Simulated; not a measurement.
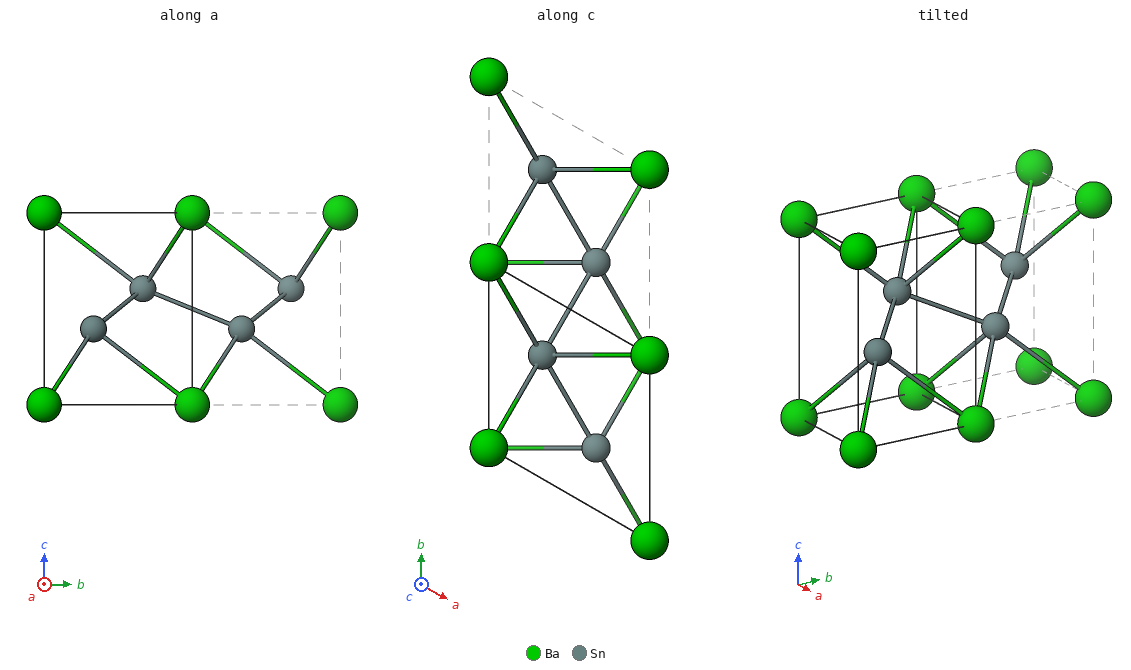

Crystal structure, ball-and-stick style, seen along the a axis, along the c axis and slightly off an axis. Shown are 1×2×1 repeats of the conventional unit cell, one of them outlined in solid lines.

Describe the arrangement of the atoms.

The formula is BaSn₂. The symmetry is that of P-3m1 (No. 164), on a primitive hexagonal lattice. One cell contains 1 Ba, 2 Sn, 3 atoms in all. The neighbours of Ba are six Sn in an octahedral arrangement. The coordination shell of Sn holds three Ba and three Sn in a distorted octahedral arrangement. With all bonds counted the structure is a three-dimensional framework. Leaving out the bonds to Ba, what remains is Sn layers parallel to (001).

Its origin is a measured structure from the Crystallography Open Database. Later steps of the study changed the cell or its atoms. A calculation with the program used it as input.

The run behind this (3 atoms in its input, 3 SCF iterations) took 42 s of wall time on one thread (processor not recorded). The program was a development build.
